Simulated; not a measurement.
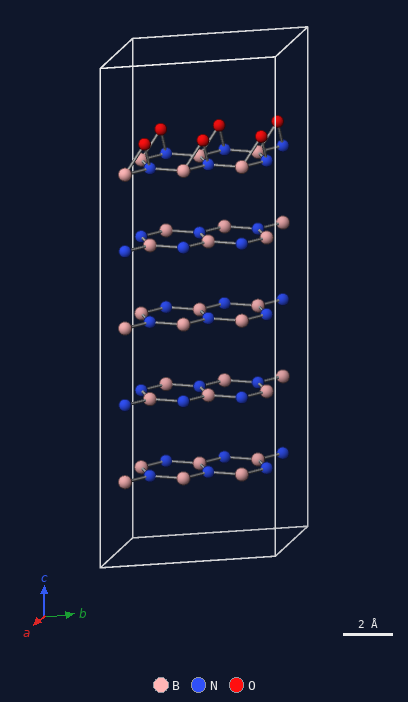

*The structure as given in the input (ball-and-stick view of the 2 × 3 repeat of the cell, with the vacuum cut short, seen slightly off an axis). An atom can appear more than once, as a periodic image.*

Near neighbours in the periodic cell (some may lie outside the picture): B has 3 N at 1.45 Å; N has 3 B at 1.45 Å; B has 3 N at 1.45 Å and 1 O at 1.51 Å; N has 3 B at 1.45 Å and 1 O at 1.51 Å; O has 1 B at 1.51 Å and 1 N at 1.51 Å.

Geometry relaxation, with input and output: B5N5O (part 1 of 3)

- system: B5N5O (slab, 11 atoms in the cell)
- method: DFT PBE+D3(BJ), scalar-relativistic, plane waves, PAW, spin-polarised

The structure derives from an entry of the Crystallography Open Database. The input holds or restrains some coordinates. It belongs to a series of runs on one base structure; here: O over the place (0/3, 1/3) of the surface cell, its height relaxed.

## Output
```
Engine: dft, x86_64-unknown-linux-gnu
Pseudopotentials: kind: paw
Pseudopotential: B, paw, valence charge 3, recommended cutoff 420 eV (normal), B.paw
Pseudopotential: N, paw, valence charge 5, recommended cutoff 420 eV (normal), N.paw
Pseudopotential: O, paw, valence charge 6, recommended cutoff 420 eV (normal), O.paw
Functional definition: PBE
  parameter kappa = 0.804
  parameter beta = 0.06672455060314922
  exchange = pbe_x(kappa = kappa, mu = beta*pi^2/3)
  correlation = pbe_c(beta = beta)
Crystal: 11 atoms, lattice volume = 175.370 Å³
Basis set: ecut = 420 eV, 3389 PW (Γ), exchange–correlation on 36×36×432 points (8 copies of the dense FFT grid, shifted against one another)
Bands: 35, of which v1, the nominal top of the filled ones, is band 23 counted from 1 (22 counted from 0)
Symmetry: 1 space group operations
k-points: 74 of 144 (time reversal used)
Non-local potential: B, projectors of the file, l = 0: 2, l = 1: 2, l = 2: 1
Non-local potential: N, projectors of the file, l = 0: 2, l = 1: 2, l = 2: 1
Non-local potential: O, projectors of the file, l = 0: 2, l = 1: 2, l = 2: 1
PAW form: soft (Blöchl's): semilocal exchange-correlation on the pseudo side does not see the compensation charge
PAW one-centre angular grid: B, 110 points (default); XC on 64 Gauss nodes
PAW one-centre angular grid: N, 110 points (default); XC on 64 Gauss nodes
PAW one-centre angular grid: O, 110 points (default); XC on 64 Gauss nodes
Starting moments: Σ|m| = 2 μB on 1 of 11 sites
Initial wavefunctions: pseudopotential atomic-orbital guess
Functional: x = pbe(κ = 0.804, μ = 0.2195149727645171), c = pbe(β = 0.06672455060314922)
SCF iter   1: F=—  HF=-3282.758580 eV  |F-HF|=—  |Δ(HF+E_count)|=         —  Δρ=7.87e-2 (↑6.80e-2 ↓7.87e-2)  dr2=2.38e1  dr2_m=2.72e0  M=0.000 μB ∫|m|=0.462 μB  β_m=0.30  ethr=3.10e-3  p=0.000 e·Å  D=1.81e-6 V/Å  ΔV_dip=-0.00 eV  dr2_dipole=9.08e-2  V_vac-E_F(+/−)=7.72/7.72 eV  ⟨swp⟩=9.0  Hψ=29691  notcnv=0  defer=46
efield: sawtooth ramp at fractional position 0.9685 (placed from the atoms, in the widest stretch of the axis that holds none; the zero of the levels goes with the place), width 0.0400; the density the first Hamiltonian is built on has a dipole p = 0.000 e·Å; the dipole correction subtracts the counter field D = 1.81e-6 V/Å, which shifts the + side's vacuum level by -0.00 eV against the − side's; the planar-averaged density in the ramp window peaks in size at 1.8e-6 e/Å³
preconditioner: auto → Resta (q_TF=auto, 2.183 Å⁻¹)  ε∞=2.2  [insulator: Δε(μ)=1.111 eV  Ē_g=17.352 eV  σ=0.050 eV  W_gap=1.00  n_scr=22 (ndim 8)  ℏωp=19.0 eV  f_vac=0.449  D(μ)=0.00/eV (n_scr^D=0)  ε∞_Penn≈2.2  vacuum switching on, ρ_ref=2.2e-2 e/Å³]
spin=Collinear: Resta preconditioning applied to the charge; magnetization (m = ρ↑ − ρ↓) channel mixes plain (no charge-response kernel on spin).
SCF iter   2: F=—  HF=-3277.341132 eV  |F-HF|=—  |Δ(HF+E_count)|=    5.42e0  Δρ=4.62e-2 (↑4.23e-2 ↓4.62e-2)  dr2=6.20e0  dr2_m=1.47e0  M=0.000 μB ∫|m|=0.368 μB  β_m=0.30  ethr=3.10e-3  p=-0.066 e·Å  D=-6.85e-2 V/Å  ΔV_dip=2.21 eV  dr2_dipole=1.29e-2  V_vac-E_F(+/−)=7.38/5.17 eV  ⟨swp⟩=3.1  Hψ=11137  notcnv=0  defer=984  κ⁻¹=1.0e0(r=1)
SCF iter   3: F=—  HF=-3275.755139 eV  |F-HF|=—  |Δ(HF+E_count)|=    1.59e0  Δρ=2.77e-2 (↑2.67e-2 ↓2.77e-2)  dr2=1.02e0  dr2_m=8.01e-1  M=0.000 μB ∫|m|=0.296 μB  β_m=0.30  ethr=3.10e-3  p=-0.113 e·Å  D=-1.16e-1 V/Å  ΔV_dip=3.74 eV  dr2_dipole=1.23e-3  V_vac-E_F(+/−)=7.10/3.36 eV  ⟨swp⟩=3.6  Hψ=10129  notcnv=0  defer=945  κ⁻¹=2.7e-2(r=2)
SCF iter   4: F=—  HF=-3275.607561 eV  |F-HF|=—  |Δ(HF+E_count)|=   1.48e-1  Δρ=1.73e-2 (↑1.73e-2 ↓1.67e-2)  dr2=5.58e-2  dr2_m=4.41e-1  M=0.000 μB ∫|m|=0.232 μB  β_m=0.30  ethr=2.21e-3  p=-0.138 e·Å  D=-1.42e-1 V/Å  ΔV_dip=4.57 eV  dr2_dipole=5.92e-7  V_vac-E_F(+/−)=6.90/2.32 eV  ⟨swp⟩=3.9  Hψ=10020  notcnv=0  defer=936  κ⁻¹=5.7e-3(r=3)
SCF iter   5: F=—  HF=-3275.694309 eV  |F-HF|=—  |Δ(HF+E_count)|=   8.67e-2  Δρ=1.26e-2 (↑1.26e-2 ↓1.24e-2)  dr2=8.60e-3  dr2_m=2.47e-1  M=0.000 μB ∫|m|=0.183 μB  β_m=0.30  ethr=1.21e-4  p=-0.142 e·Å  D=-1.46e-1 V/Å  ΔV_dip=4.72 eV  dr2_dipole=1.53e-5  V_vac-E_F(+/−)=6.88/2.17 eV  ⟨swp⟩=3.5  Hψ=9769  notcnv=0  defer=936  κ⁻¹=1.9e-4(r=4)
SCF iter   6: F=—  HF=-3275.746069 eV  |F-HF|=—  |Δ(HF+E_count)|=   5.18e-2  Δρ=9.45e-3 (↑9.45e-3 ↓9.24e-3)  dr2=8.92e-4  dr2_m=1.40e-1  M=0.000 μB ∫|m|=0.146 μB  β_m=0.30  ethr=1.87e-5  p=-0.144 e·Å  D=-1.49e-1 V/Å  ΔV_dip=4.80 eV  dr2_dipole=3.48e-6  V_vac-E_F(+/−)=6.96/2.16 eV  ⟨swp⟩=2.1  Hψ=9381  notcnv=0  defer=925  κ⁻¹=3.1e-5(r=5)
SCF iter   7: F=—  HF=-3275.773177 eV  |F-HF|=—  |Δ(HF+E_count)|=   2.71e-2  Δρ=7.16e-3 (↑6.98e-3 ↓7.16e-3)  dr2=1.83e-4  dr2_m=8.03e-2  M=0.000 μB ∫|m|=0.117 μB  β_m=0.30  ethr=1.94e-6  p=-0.144 e·Å  D=-1.49e-1 V/Å  ΔV_dip=4.79 eV  dr2_dipole=8.85e-6  V_vac-E_F(+/−)=6.98/2.19 eV  ⟨swp⟩=3.0  Hψ=8806  notcnv=0  defer=925
Mixer restart at iter 7: flushing history
spin-set hold released at iteration 7 (site moments contracting): the magnetisation degrees of freedom join the quasi-Newton model from the next iteration; the mixer history was flushed
SCF iter   8: F=—  HF=-3275.788408 eV  |F-HF|=—  |Δ(HF+E_count)|=   1.52e-2  Δρ=5.39e-3 (↑5.37e-3 ↓5.39e-3)  dr2=5.25e-5  dr2_m=4.66e-2  M=0.000 μB ∫|m|=0.093 μB  β_m=0.65  ethr=3.99e-7  p=-0.145 e·Å  D=-1.49e-1 V/Å  ΔV_dip=4.81 eV  dr2_dipole=1.79e-7  V_vac-E_F(+/−)=7.01/2.21 eV  ⟨swp⟩=3.0  Hψ=10119  notcnv=0  defer=922
density mixer auto → msr1: gapped (density of states about μ 0.06 of a free-electron gas's, 22 screened modes)
SCF iter   9: F=—  HF=-3275.810350 eV  |F-HF|=—  |Δ(HF+E_count)|=   2.19e-2  Δρ=7.60e-4 (↑3.20e-4 ↓7.60e-4)  dr2=1.62e-3  dr2_m=3.40e-4  M=0.000 μB ∫|m|=0.013 μB  β_m=0.64  ethr=1.14e-7  p=-0.143 e·Å  D=-1.48e-1 V/Å  ΔV_dip=4.76 eV  dr2_dipole=1.02e-4  V_vac-E_F(+/−)=7.06/2.30 eV  ⟨swp⟩=4.9  Hψ=15307  notcnv=0  defer=921
SCF iter  10: F=—  HF=-3275.810368 eV  |F-HF|=—  |Δ(HF+E_count)|=   1.76e-5  Δρ=4.77e-4 (↑4.77e-4 ↓2.35e-4)  dr2=5.28e-4  dr2_m=1.58e-4  M=0.000 μB ∫|m|=0.008 μB  β_m=0.68  ethr=1.14e-7  p=-0.146 e·Å  D=-1.51e-1 V/Å  ΔV_dip=4.85 eV  dr2_dipole=3.17e-5  V_vac-E_F(+/−)=7.10/2.25 eV  ⟨swp⟩=3.4  Hψ=11467  notcnv=0  defer=920
SCF iter  11: F=—  HF=-3275.810420 eV  |F-HF|=—  |Δ(HF+E_count)|=   5.23e-5  Δρ=1.94e-4 (↑1.94e-4 ↓1.26e-4)  dr2=4.06e-5  dr2_m=3.80e-5  M=0.000 μB ∫|m|=0.004 μB  β_m=0.84  ethr=1.14e-7  p=-0.145 e·Å  D=-1.50e-1 V/Å  ΔV_dip=4.83 eV  dr2_dipole=2.86e-6  V_vac-E_F(+/−)=7.09/2.26 eV  ⟨swp⟩=2.8  Hψ=8026  notcnv=0  defer=920
SCF iter  12: F=—  HF=-3275.810452 eV  |F-HF|=—  |Δ(HF+E_count)|=   3.23e-5  Δρ=7.64e-5 (↑7.64e-5 ↓4.18e-5)  dr2=1.13e-5  dr2_m=3.10e-6  M=0.000 μB ∫|m|=0.001 μB  β_m=0.66  ethr=8.83e-8  p=-0.145 e·Å  D=-1.50e-1 V/Å  ΔV_dip=4.82 eV  dr2_dipole=3.99e-8  V_vac-E_F(+/−)=7.09/2.27 eV  ⟨swp⟩=2.1  Hψ=7676  notcnv=0  defer=920
iter 13 did not close the SCF: its close was put off for a magnetic moment that had not settled (scf_convergence_deferred on its scf_iter line)
SCF iter  13: F=-3275.810452 eV  HF=-3275.810452 eV  |F-HF|=1.83e-8  |Δ(HF+E_count)|=   1.03e-7  Δρ=1.29e-5 (↑1.29e-5 ↓8.42e-6)  dr2=1.42e-7  dr2_m=1.55e-7  M=0.000 μB ∫|m|=0.000 μB  β_m=0.83  ethr=2.17e-8  p=-0.145 e·Å  D=-1.50e-1 V/Å  ΔV_dip=4.82 eV  dr2_dipole=8.22e-10  V_vac-E_F(+/−)=7.09/2.27 eV  ⟨swp⟩=27.9  Hψ=62680  notcnv=0
iter 14 did not close the SCF: its close was put off for a magnetic moment that had not settled (scf_convergence_deferred on its scf_iter line)
SCF iter  14: F=-3275.810452 eV  HF=-3275.810452 eV  |F-HF|=1.73e-9  |Δ(HF+E_count)|=   1.33e-7  Δρ=2.02e-6 (↑1.84e-6 ↓2.02e-6)  dr2=5.87e-9  dr2_m=4.67e-9  M=0.000 μB ∫|m|=0.000 μB  β_m=0.84  ethr=3.10e-10  p=-0.145 e·Å  D=-1.50e-1 V/Å  ΔV_dip=4.82 eV  dr2_dipole=3.86e-10  V_vac-E_F(+/−)=7.09/2.27 eV  ⟨swp⟩=9.6  Hψ=37780  notcnv=0
SCF iter  15: F=-3275.810452 eV  HF=-3275.810452 eV  |F-HF|=1.10e-9  |Δ(HF+E_count)|=   3.75e-9  Δρ=7.44e-7 (↑7.44e-7 ↓4.22e-7)  dr2=1.45e-9  dr2_m=2.19e-10  M=0.000 μB ∫|m|=0.000 μB  ethr=1.28e-11  p=-0.145 e·Å  D=-1.50e-1 V/Å  ΔV_dip=4.82 eV  dr2_dipole=6.74e-11  V_vac-E_F(+/−)=7.09/2.27 eV  ⟨swp⟩=7.9  Hψ=33142  notcnv=0
WARN: the starting moments were not kept: the SCF closed with an absolute magnetisation of 1.1e-5 μB, where they sum to 2 μB in size (1 site). That is at most 0.1 of that sum. Measured as dr2_m measures the in/out step, that magnetisation stands 5.4e-11 eV from none, at or under the dr2_threshold of 1.0e-5 eV: it is no larger than a step whose dr2_m would equal this threshold. The system may hold no moment; this SCF shows only that its start led to no more than that. To try another start: raise the starting moments (crystal.atoms[].spin, magnetization.per_species, magnetization.initial_magnetization, or on a non-collinear deck that types none of these the spinor_matrix: blocks that start its atoms; where the total moment is fixed, keep their sum and leave initial_magnetization as it is; typed ones take the place of any that the run laid by itself, positive ones on a crystal's lanthanoids without a Hubbard term where scf.initial_density.shell_occupations: [] is typed) or, if the notice of its spin-set hold's release reads "site moments contracting" or "site moments show no strong build", lengthen the hold (scf.mixing.spin_hold: { on: { confirm: 4 } }). Each may lead to a state that holds a moment. A second SCF, from the converged charge density, with the starting moments and any scf.initial_density.shell_occupations laid on it anew, would have followed, and was not run: the deck does not ask for one (magnetization.retry_lost_moments is false, the default). To let it run, set magnetization.retry_lost_moments: true and run the deck again, where that key's refused combinations let it; where memory then withholds it, that run's warning says so.
SCF 1 converged in 15 iterations: F = -3275.810452 eV  dr2 = 1.45e-9
  greatest PAW one-centre occupation: 0.891 electrons in one spin orbital (limit 2), on the O atom at site 10 (counted from 0), in its partial waves of l = 0
relax step   1: F+E_penalty+E_count = -3275.81045206 eV  Δ(F+E_penalty+E_count) = +0.000e0 eV  max|allowed force component| = 4.154e-1 eV/Å  Δτ_max = 0.0000 Å  (15 SCF iters, dr2 threshold 1.00e-5 eV, accepted)
Initial density: handed on by an earlier stage of this run
Starting moments: Σ|m| = 2 μB on 1 of 11 sites; this step starts from the density that it was given
Initial wavefunctions: those handed on with the density
iter 1 solved again at ethr=8.43e-7 eV; its pass at ethr=3.10e-3 eV (dr2=3.88e-4 eV) is discarded
```

Run time: the PBE+D3(BJ) relaxation behind this (11 atoms in its input) took 3.4 min of wall time on 2 threads of AMD EPYC 7R43 (Zen 3), with a peak memory of 1 GiB. Command: `dft run input.yaml --threads 2 --pin off --max-ram 5120MiB --backend cpu --events-out ev --progress --plain --runs-dir out`. The host was shared, so the time is rough. The program was a development build.
